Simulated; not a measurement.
# Calculations on PtSe$_{2}$

**1. Relaxation**

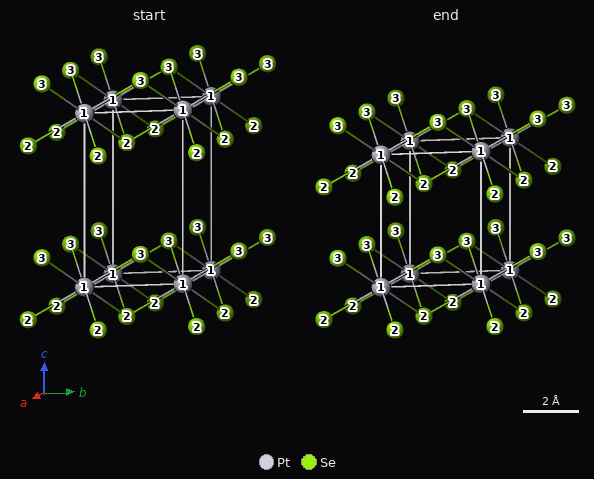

The structure of crystalline PtSe2 (set up in P-3m1) before (left) and after (right) a relaxation, at one scale.

Style: ball-and-stick. Shown: the cell of the calculation, slightly off an axis.

Case: relaxed at 3 GPa.

Level of theory: DFT PBE, scalar-relativistic, plane waves, PAW. (plane-wave cutoff 420 eV; k-point mesh 12 × 12 × 4; occupations gaussian; smearing width 0.02 eV; target pressure 3 GPa; no spin polarisation; cell and atoms relaxed; force threshold 0.008 eV/Å; at most 50 steps)

**What changed between the two?**

The largest moves relative to the cell, 0.29 Å, are those of Se2 and Se3. Se2 goes along −c. Pt stays in place. Cell: a = b 3.716 → 3.775 Å (+1.6 %), c 6.440 → 4.913 Å (−23.7 %). Volume −21.3 %. Near-neighbour distances that change, for instance: Se2–Se3 4.409 → 3.204 Å, Pt1–Se2 2.506 → 2.529 Å. The space group stays P-3m1 (No. 164). Over 8 accepted moves (10 points after the start) the energy rises by 21.3 meV per atom. With the target pressure of 3 GPa, the enthalpy E + pV changes by −81.1 meV per atom. Largest force component: 0.37 eV/Å at the start, 0.00092 eV/Å at the end. The pressure goes from 2.71 to 3.03 GPa. The line search rejected the trial step at point 6 of the run, counted from 0. At 1 point the geometry stayed and the basis and grid were re-selected for the new cell (energy shift of 0.5 meV per atom at most each time). The run took 95 s on 1 thread of Arm Neoverse V2, on a shared host, peak memory 0.43 GiB.

Limits of the set-up: without a dispersion correction the spacing of layers or molecules that only dispersion holds together is unreliable.

**2. Relaxation**

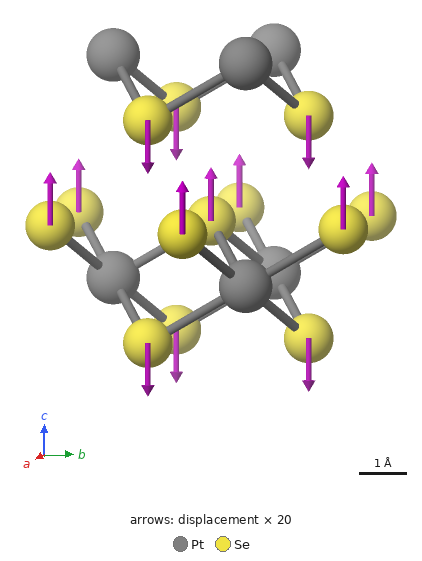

A relaxation of crystalline PtSe2 (set up in P-3m1). The starting structure is drawn; purple arrows show the displacements (the part carried along by the change of the cell is left out), 20 times their true length.

A ball-and-stick model of the atoms within 4.2 Å of the atom that moves most (axes of the cell of the calculation), seen from a free direction.

Case: relaxed at 8 GPa.

Computed with an electronic-structure code, DFT PBE, scalar-relativistic, plane waves, PAW. (plane-wave cutoff 420 eV; k-point mesh 12 × 12 × 10; occupations gaussian; smearing width 0.1 eV; target pressure 8 GPa; no spin polarisation; cell and atoms relaxed; force threshold 0.008 eV/Å; at most 50 steps)

Q: Atoms of which element are displaced furthest, and by how much?

A: Selenium: up to 0.058 Å, against 0.000 Å for platinum.

Q: What happened in the run?

A: After 4 accepted moves (5 points after the start) the energy has fallen by 0.129 eV per cell of the calculation. With the target pressure of 8 GPa, the enthalpy E + pV changes by −94.1 meV per cell of the calculation. The largest force component goes from 0.97 to 0.00044 eV/Å. The pressure goes from 15.59 to 8.00 GPa. The SCF was repeated once at an unchanged geometry on a basis and grid sized afresh for the cell, which shifted the energy by 0.2 meV per cell of the calculation at most. The largest moves relative to the cell, 0.058 Å, are those of Se atoms. Pt stays in place. The volume changes by +1.2 %, with a = b 3.675 → 3.749 Å (+2.0 %), c 4.784 → 4.655 Å (−2.7 %). Near-neighbour distances that change, for instance: Pt–Se 2.462 → 2.511 Å. The space group stays P-3m1 (No. 164).

**3. Series**

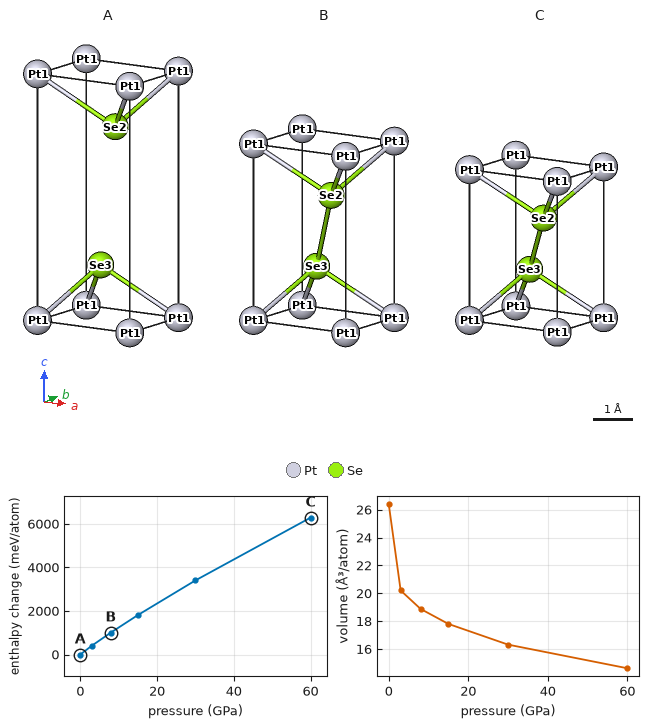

Members of a series of calculations on solid PtSe2 (set up in P-3m1), marked on the first curve. A ball-and-stick model of the cell of the calculation, seen slightly off an axis.

Method: DFT PBE, scalar-relativistic, plane waves, PAW. Settings: plane-wave cutoff 420 eV; occupations gaussian; no spin polarisation. The k-mesh is chosen for each cell (12×12×4, 12×12×10). Smearing widths differ between the runs.

**How does the crystal respond to pressure?**

The structure is relaxed at several pressures. A (pressure 0.0 GPa): enthalpy change 0.0 meV/atom, volume 26.41 Å³ per atom. B (pressure 8.0 GPa): enthalpy change 1013 meV/atom, volume 18.89 Å³ per atom. C (pressure 60.0 GPa): enthalpy change 6286 meV/atom, volume 14.63 Å³ per atom. The rest compares A with C. Cell: a = b 3.752 → 3.569 Å (−4.9 %), c 6.501 → 3.977 Å (−38.8 %). Volume −44.6 %. Near-neighbour distances before and after: Se–Se 4.451 → 2.598 Å, Pt–Se 2.530 → 2.384 Å.

Limits of the set-up: without a dispersion correction the spacing of layers or molecules that only dispersion holds together is unreliable.
